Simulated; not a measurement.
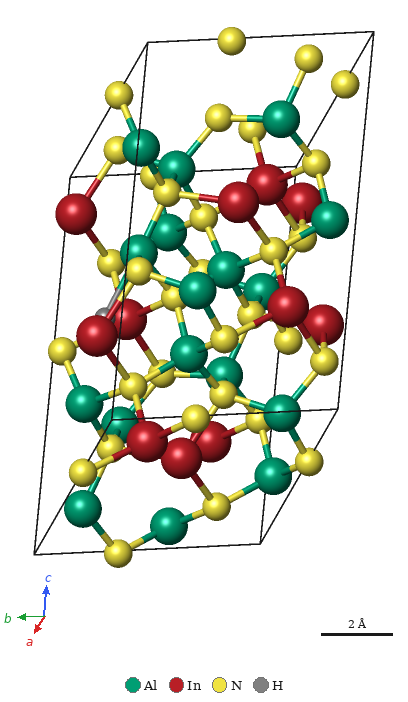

**Figure 1.** The input geometry (ball-and-stick view of the cell of the calculation, seen at an oblique angle). An atom can appear more than once, as a periodic image.

**Single-point calculation, with input and output: Al$_{16}$In$_{8}$HN$_{24}$ (part 1 of 2)**

Al$_{16}$In$_{8}$HN$_{24}$ (defect cell, 49 atoms in the cell), computed with DFT PBE, scalar-relativistic, plane waves, PAW, spin-polarised.

The structure derives from a Materials Project entry.

**Log**
```
Engine: dft, aarch64-unknown-linux-gnu
Pseudopotentials: kind: paw
Pseudopotential: Al, paw, valence charge 3, recommended cutoff 420 eV (normal), Al.paw
Pseudopotential: In, paw, valence charge 13, recommended cutoff 420 eV (normal), In.paw
Pseudopotential: N, paw, valence charge 5, recommended cutoff 420 eV (normal), N.paw
Pseudopotential: H, paw, valence charge 1, recommended cutoff 420 eV (normal), H.paw
Functional definition: PBE
  parameter kappa = 0.804
  parameter beta = 0.06672455060314922
  exchange = pbe_x(kappa = kappa, mu = beta*pi^2/3)
  correlation = pbe_c(beta = beta)
Crystal: 49 atoms, lattice volume = 569.485 Å³
Basis set: ecut = 420 eV, 11113 PW (Γ), exchange–correlation on 108×108×150 points (8 copies of the dense FFT grid, shifted against one another)
Bands: 187, of which v1, the nominal top of the filled ones, is band 137 counted from 1 (136 counted from 0)
Symmetry: 1 space group operations
Space group: P1 (ITA 1), of the structure as read, at distance tolerance 8.3e-5 Å
Magnetic group: BNS 1.1 (UNI 1), of the structure as read, at distance tolerance 8.3e-5 Å
k-points: 8
Non-local potential: Al, projectors of the file, l = 0: 2, l = 1: 2, l = 2: 1
Non-local potential: In, projectors of the file, l = 0: 2, l = 1: 2, l = 2: 2, l = 3: 2
Non-local potential: N, projectors of the file, l = 0: 2, l = 1: 2, l = 2: 1
Non-local potential: H, projectors of the file, l = 0: 2, l = 1: 1
PAW form: soft (Blöchl's): semilocal exchange-correlation on the pseudo side does not see the compensation charge
PAW one-centre angular grid: Al, 110 points (default); XC on 64 Gauss nodes
PAW one-centre angular grid: In, 590 points (default); XC on 64 Gauss nodes
PAW one-centre angular grid: N, 110 points (default); XC on 64 Gauss nodes
PAW one-centre angular grid: H, 110 points (default); XC on 64 Gauss nodes
Initial density: superposition of atomic densities (chi_scale 0.1, normalization cell, long waves kept (reshape's long-wave potential 0.07 eV rms))
Starting moments: Σ|m| = 1.56 μB on 8 of 49 sites
Initial wavefunctions: pseudopotential atomic-orbital guess
Functional: x = pbe(κ = 0.804, μ = 0.2195149727645171), c = pbe(β = 0.06672455060314922)
SCF iter   1: F=—  HF=-62677.852943 eV  |F-HF|=—  |Δ(HF+E_count)|=         —  Δρ=5.70e-2 (↑5.67e-2 ↓5.70e-2)  dr2=8.80e1  dr2_m=1.05e-1  M=1.000 μB ∫|m|=1.060 μB  β_m=0.30  ethr=3.10e-3  ⟨swp⟩=6.0  Hψ=12007  notcnv=0  defer=164
preconditioner: auto → Resta (q_TF=auto, 2.414 Å⁻¹)  ε∞=3.9  [insulator: Δε(μ)=0.377 eV  Ē_g=15.115 eV  σ=0.050 eV  W_gap=1.00  n_scr=132 (ndim 8)  ℏωp=25.7 eV  f_vac=0.000  D(μ)=0.00/eV (n_scr^D=0)  ε∞_Penn≈3.9]
spin=Collinear: Resta preconditioning applied to the charge; magnetization (m = ρ↑ − ρ↓) channel mixes plain (no charge-response kernel on spin).
SCF iter   2: F=—  HF=-62659.025316 eV  |F-HF|=—  |Δ(HF+E_count)|=    1.88e1  Δρ=2.93e-2 (↑2.92e-2 ↓2.93e-2)  dr2=2.16e1  dr2_m=5.08e-2  M=1.000 μB ∫|m|=1.054 μB  β_m=0.30  ethr=3.10e-3  ⟨swp⟩=2.1  Hψ=5714  notcnv=0  defer=693
SCF iter   3: F=—  HF=-62653.798912 eV  |F-HF|=—  |Δ(HF+E_count)|=    5.23e0  Δρ=1.55e-2 (↑1.54e-2 ↓1.55e-2)  dr2=2.90e0  dr2_m=2.41e-2  M=1.000 μB ∫|m|=1.053 μB  β_m=0.30  ethr=3.10e-3  ⟨swp⟩=2.7  Hψ=4632  notcnv=0  defer=693
SCF iter   4: F=—  HF=-62653.356219 eV  |F-HF|=—  |Δ(HF+E_count)|=   4.43e-1  Δρ=3.19e-3 (↑3.19e-3 ↓3.15e-3)  dr2=1.14e-1  dr2_m=1.30e-2  M=1.000 μB ∫|m|=1.056 μB  β_m=0.30  ethr=1.06e-3  ⟨swp⟩=3.0  Hψ=5529  notcnv=0  defer=704
SCF iter   5: F=—  HF=-62653.385092 eV  |F-HF|=—  |Δ(HF+E_count)|=   2.89e-2  Δρ=2.22e-3 (↑2.22e-3 ↓2.20e-3)  dr2=4.57e-2  dr2_m=7.35e-3  M=1.000 μB ∫|m|=1.059 μB  β_m=0.30  ethr=4.19e-5  ⟨swp⟩=1.1  Hψ=2289  notcnv=0  defer=704
SCF iter   6: F=—  HF=-62653.406145 eV  |F-HF|=—  |Δ(HF+E_count)|=   2.11e-2  Δρ=1.06e-3 (↑1.03e-3 ↓1.06e-3)  dr2=3.52e-3  dr2_m=4.45e-3  M=1.000 μB ∫|m|=1.063 μB  β_m=0.30  ethr=1.67e-5  ⟨swp⟩=2.0  Hψ=4465  notcnv=0  defer=704
SCF iter   7: F=—  HF=-62653.410371 eV  |F-HF|=—  |Δ(HF+E_count)|=   4.23e-3  Δρ=7.42e-4 (↑7.32e-4 ↓7.42e-4)  dr2=7.49e-4  dr2_m=2.62e-3  M=1.000 μB ∫|m|=1.066 μB  β_m=0.30  ethr=1.29e-6  ⟨swp⟩=2.8  Hψ=4436  notcnv=0  defer=704
Mixer restart at iter 7: flushing history
spin-set hold released at iteration 7 (site moments contracting): the magnetisation degrees of freedom join the quasi-Newton model from the next iteration; the mixer history was flushed
SCF iter   8: F=—  HF=-62653.412096 eV  |F-HF|=—  |Δ(HF+E_count)|=   1.73e-3  Δρ=5.70e-4 (↑5.54e-4 ↓5.70e-4)  dr2=4.49e-4  dr2_m=1.53e-3  M=1.000 μB ∫|m|=1.069 μB  β_m=0.65  ethr=2.74e-7  ⟨swp⟩=2.0  Hψ=3587  notcnv=0  defer=704
SCF iter   9: F=—  HF=-62653.414837 eV  |F-HF|=—  |Δ(HF+E_count)|=   2.74e-3  Δρ=7.57e-5 (↑6.02e-5 ↓7.57e-5)  dr2=6.22e-5  dr2_m=1.39e-5  M=1.000 μB ∫|m|=1.081 μB  β_m=0.71  ethr=1.64e-7  ⟨swp⟩=3.0  Hψ=5153  notcnv=0  defer=704
SCF iter  10: F=—  HF=-62653.415335 eV  |F-HF|=—  |Δ(HF+E_count)|=   4.97e-4  Δρ=3.53e-5 (↑3.53e-5 ↓3.34e-5)  dr2=2.22e-5  dr2_m=1.68e-6  M=1.000 μB ∫|m|=1.083 μB  β_m=0.69  ethr=2.28e-8  ⟨swp⟩=2.1  Hψ=5042  notcnv=0  defer=704
SCF iter  11: F=—  HF=-62653.415336 eV  |F-HF|=—  |Δ(HF+E_count)|=   1.13e-6  Δρ=9.39e-6 (↑9.39e-6 ↓8.73e-6)  dr2=1.00e-6  dr2_m=1.42e-7  M=1.000 μB ∫|m|=1.083 μB  β_m=0.76  ethr=8.12e-9  ⟨swp⟩=2.0  Hψ=4086  notcnv=0  defer=704
SCF iter  12: F=—  HF=-62653.415337 eV  |F-HF|=—  |Δ(HF+E_count)|=   6.11e-7  Δρ=3.23e-6 (↑3.23e-6 ↓3.19e-6)  dr2=2.39e-7  dr2_m=7.21e-9  M=1.000 μB ∫|m|=1.083 μB  β_m=0.74  ethr=3.67e-10  ⟨swp⟩=2.0  Hψ=4507  notcnv=0  defer=704
SCF iter  13: F=—  HF=-62653.415337 eV  |F-HF|=—  |Δ(HF+E_count)|=   2.57e-8  Δρ=1.47e-6 (↑1.23e-6 ↓1.47e-6)  dr2=3.40e-8  dr2_m=2.44e-9  M=1.000 μB ∫|m|=1.083 μB  β_m=0.74  ethr=3.66e-11  ⟨swp⟩=13.9  Hψ=16977  notcnv=0
SCF iter  14: F=-62653.415337 eV  HF=-62653.415337 eV  |F-HF|=1.17e-9  |Δ(HF+E_count)|=   8.59e-9  Δρ=5.60e-7 (↑5.18e-7 ↓5.60e-7)  dr2=4.99e-9  dr2_m=4.13e-10  M=1.000 μB ∫|m|=1.083 μB  ethr=1.25e-11  ⟨swp⟩=3.0  Hψ=6399  notcnv=0
SCF 1 converged in 14 iterations: F = -62653.415337 eV  dr2 = 4.99e-9
  greatest PAW one-centre occupation: 0.986 electrons in one spin orbital (limit 2), on the In atom at site 18 (counted from 0), in its partial waves of l = 2
```

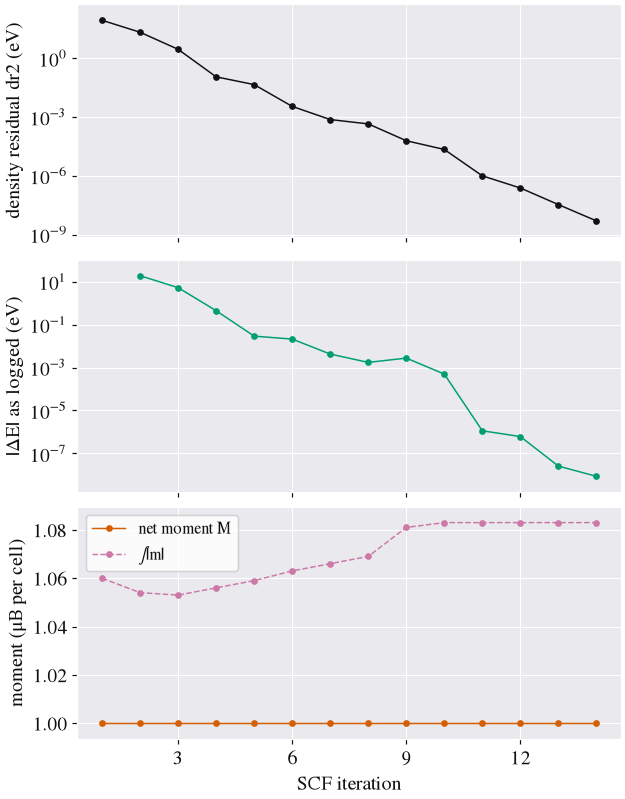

**Figure 2.** Convergence of the self-consistent field: density residual dr2, size of the energy change and magnetic moment against the SCF iteration. The residual falls at every step. The net moment stays at 1.0 μB per cell.

```
SCF converged after 14 iterations
Magnetization: 1.0000 μB (137.0000 up, 136.0000 down)
Absolute magnetization: 1.0854 μB (∫|ρ↑−ρ↓|, with the PAW one-centre terms)
Spin contamination: 0.0031 ħ² per cell (⟨S²⟩ above its minimum at these occupations)
Per-site moments (μB) at R_I (Å): [(0.000504053187324069, 0.7816037463443357), (0.00015536191235563247, 0.7791973889075213), (0.00012824847528597968, 0.7769600849908042), (0.0004396661255613817, 0.7749460359927958), (0.00015464847568682715, 0.7791225768449369), (0.0005332053748986307, 0.78157795631385), (0.0004339806188697716, 0.7752910469928509), (0.00012805137481405087, 0.7770638719198427), (9.889506485571088e-5, 0.7775467176917815), (0.0030616156227736046, 0.776511447196774), (-9.790334956621145e-5, 0.7777962384281921), (-2.481607792387409e-6, 0.7789972529075428), (9.942740385190857e-5, 0.7773572007209719), (0.0031289787491895283, 0.7766407046625275), (-9.79776214848038e-5, 0.7775786825761983), (-3.0998682888789753e-6, 0.7789130425397541), (0.003134980410829347, 0.889551376270295), (-5.9808657826764815e-5, 0.8921007287476956), (0.012373322161472548, 0.8270722650230855), (0.0005892649656452378, 0.8912281777277735), (0.0023996676772330998, 0.8916216873535845), (-3.6479866106509304e-6, 0.8918389607197996), (0.0002168789236914842, 0.8949559118459154), (0.003712100747356205, 0.8900416203482069), (0.001444115620248044, 0.7789972529075428), (0.04058894743873718, 0.776511447196774), (0.002327275071847497, 0.7775467176917815), (0.0005885543976042629, 0.7777962384281921), (0.0014341922563889929, 0.7789130425397541), (0.002303273439684355, 0.7773572007209719), (0.04197802497488445, 0.7766407046625275), (0.0005810286575988485, 0.7775786825761983), (-3.528996459501162e-5, 0.7791225768449369), (0.003593083097866717, 0.7790546349982256), (0.0029616306543252635, 0.7769600849908042), (0.04229888659288467, 0.7749460359927958), (0.0036452463592739175, 0.7791346152287503), (-2.556961311093654e-5, 0.7791973889075213), (0.041376249390780884, 0.7752910469928509), (0.002993651939625277, 0.7770638719198427), (0.01120764857336836, 0.7796300636516698), (0.0035835574125311393, 0.7789266142681308), (-0.0006407389035667837, 0.780919127400954), (0.09004024979282436, 0.7834101577105569), (0.0696241338931993, 0.7856906540152591), (0.013325201538593966, 0.7804154707163755), (0.005887655063313956, 0.7812546170330861), (0.0038813845253609603, 0.778666364304929), (0.3966662428315058, 0.8270722650230855)]
Free energy (F): -62653.415337 eV
Harris-Foulkes:  -62653.415337 eV  (|F-HF|=1.17e-9)
Internal energy: -62653.415337 eV  (E = F + TS)
E sigma→0 (E₀):  -62653.415337 eV
Fermi energy:    9.457922 eV
--- Per-component energies (eV) ---
  E_band       = 251.120208
  E_kinetic    = 5559.230301
  E_local      = -14691.078641  (includes V_loc(G=0)·N_el)
  E_nonlocal   = 4209.872481
  E_hartree    = 5651.042302
  E_xc         = -3835.882907
  E_vxc        = -3139.410183  (∫ρ·V_xc dr)
  E_paw        = -43804.828510  (= ΣΔE_a)
  E_vpaw       = -2989.580179  (= ΣTr[D̂ρ^β])
  E_aug_tail   = 0.001386  (compensation charges beyond the density's cutoff)
  E_ewald      = -15741.771749
  E_smearing   = -0.000000  (= −TS)
  E_closure    = 0.000000  (closes the sum)
  Σ components = -62653.415337   (vs F -62653.415337, Δ=0.00e0)
--- Forces (eV/Å), atoms counted from 1 ---
  atom   1  Al    -0.00320600    -0.01264662     0.00174618
  atom   2  Al    -0.00183420     0.00577370    -0.00066444
  atom   3  Al    -0.00510113     0.00471258     0.00120522
  atom   4  Al    -0.00719364    -0.00786303     0.00461617
  atom   5  Al     0.00585432     0.00800038    -0.00517276
  atom   6  Al    -0.00349144    -0.00450595     0.00740886
  atom   7  Al    -0.00636462    -0.00003204     0.00178728
  atom   8  Al     0.00312964     0.00733272     0.00021925
  atom   9  Al     0.00085519     0.00356379    -0.00799739
  atom  10  Al     0.01477641     0.00616127    -0.00642772
  atom  11  Al     0.01385389    -0.00389953    -0.02281961
  atom  12  Al    -0.00743387    -0.00464629     0.00215702
  atom  13  Al     0.00182297     0.00977412     0.00008118
  atom  14  Al     0.00277285    -0.01151745    -0.00590420
  atom  15  Al    -0.02223059    -0.00973074     0.00473140
  atom  16  Al     0.00220618     0.00511287    -0.00277427
  atom  17  In    -0.00499989     0.01491035     0.01788588
  atom  18  In    -0.00494241    -0.00010748     0.00744346
  atom  19  In    -0.00660292    -0.03177296     0.01494261
  atom  20  In     0.00543585    -0.00243591    -0.00984778
  atom  21  In     0.00108343    -0.00672591    -0.02548257
  atom  22  In    -0.00623985     0.00074234     0.01326876
  atom  23  In    -0.00884852    -0.00564576     0.01077776
  atom  24  In     0.00220738     0.02111917    -0.00052723
  atom  25  N      0.00143149    -0.00572553     0.00166521
  atom  26  N      0.01530149     0.00228394     0.00518099
  atom  27  N     -0.00157779     0.00998332     0.00478467
  atom  28  N      0.00053992     0.00062321    -0.00090268
  atom  29  N     -0.00456247    -0.00317953     0.00254961
  atom  30  N      0.00086310    -0.00630626     0.00789082
  atom  31  N      0.00607178     0.01511757    -0.00839650
  atom  32  N      0.00121773    -0.00407821    -0.00414360
  atom  33  N     -0.00473847    -0.00648333     0.00146690
  atom  34  N      0.00576726    -0.00431520     0.00084633
  atom  35  N      0.00058558     0.00488116     0.00211434
  atom  36  N     -0.00598907     0.00511666    -0.00487408
  atom  37  N      0.00302303    -0.00494582     0.00176624
  atom  38  N      0.00840331     0.00063230    -0.00323933
  atom  39  N      0.01460121     0.00928070     0.00134968
  atom  40  N     -0.00099142     0.00731111     0.00396175
  atom  41  N      0.00249257    -0.00524010     0.01096842
  atom  42  N     -0.01186592    -0.00057378    -0.00786328
  atom  43  N     -0.00674160    -0.00091053    -0.00042607
  atom  44  N      0.01247454    -0.01657897     0.00256810
  atom  45  N     -0.01994380    -0.01420989     0.01228648
  atom  46  N     -0.00030305    -0.00839044     0.00635164
  atom  47  N      0.00470485    -0.00745171    -0.00655059
  atom  48  N      0.00528362     0.00028449    -0.00912502
  atom  49  H      0.00847228     0.04724201    -0.02091868
  max |Σ_I F_I| component: 4.08e-5 eV/Å
--- Band table (eV; the first three rows and the last of 16) ---
  k-point 0 ↑: bands = ["-6.6097", "-6.1024", "-6.0818", "-6.0052", "-5.8244", "-5.7818", "-5.7807", "-5.7767", "-5.7747", "-5.7594", "-5.7551", "-5.7278", "-5.6566", "-5.5271", "-5.5034", "-5.4450", "-5.4037", "-5.3948", "-5.3763", "-5.2687", "-5.1271", "-5.1150", "-5.0325", "-5.0199", "-4.6100", "-4.5906", "-4.5831", "-4.5397", "-4.5376", "-4.5365", "-4.5333", "-4.5281", "-4.5229", "-4.5211", "-4.5140", "-4.5134", "-4.5114", "-4.4794", "-4.4658", "-4.4561",
      "-4.4154", "-4.3917", "-4.3660", "-4.2057", "-4.1389", "-4.1309", "-4.1238", "-3.9616", "-3.9508", "-3.9087", "-3.8991", "-3.7629", "-3.5304", "-3.5214", "-3.4666", "-3.4612", "-3.4328", "-3.4264", "-3.4144", "-3.3961", "-3.1623", "-3.1184", "-3.0974", "-2.8545", "1.9965", "2.6962", "2.8532", "2.8860", "3.1481", "3.2888", "3.3222", "3.3436", "3.4331", "3.6133", "3.6177", "3.8846", "3.9534", "3.9565", "4.0438", "4.0729",
      "4.1272", "4.2326", "4.2452", "4.4649", "4.4678", "4.7658", "4.7941", "5.1561", "5.1641", "5.1883", "5.2117", "5.6466", "5.6735", "5.7230", "5.8799", "5.8964", "6.0618", "6.0698", "6.0772", "6.0888", "6.1033", "6.1047", "6.1377", "6.3439", "6.4355", "6.4457", "6.4470", "6.5556", "6.5830", "6.6554", "6.6914", "6.7039", "6.7047", "7.0244", "7.0538", "7.0693", "7.0806", "7.3189", "7.3502", "7.3866",
      "7.4353", "7.4385", "7.4435", "7.4691", "7.5974", "7.6055", "7.6295", "7.6546", "7.6600", "7.6827", "7.7056", "7.8038", "7.8816", "8.1218", "8.1629", "8.2298", "8.8561", "10.7394", "12.2857", "12.3606", "12.7320", "12.9346", "13.0019", "13.3006", "13.4755", "13.5230", "13.6639", "13.6880", "13.8426", "13.8574", "13.8920", "13.9283", "14.1707", "14.1805", "14.3760", "14.4588", "14.6689", "14.7112", "15.1363", "15.3300",
      "15.4309", "15.6160", "16.0036", "16.0472", "16.0475", "16.2784", "16.3183", "16.3948", "16.6884", "16.8189", "16.8987", "16.9799", "17.0082", "17.1193", "17.2646", "17.2723", "17.3783", "17.4129", "17.4488", "17.4731", "17.5050", "17.5358", "17.7389", "17.8936", "18.0488", "18.1937", "18.2036"]
```

Timing: the run behind this (49 atoms in its input) needed 5.5 min of wall time on 4 threads of Arm Neoverse N1, with a peak memory of 3.1 GiB. Launch command: `dft run input.yaml --threads 4 --pin off --max-ram 10240MiB --backend cpu --events-out ev --progress --plain --runs-dir out`. The host was shared, and the program was a development build.
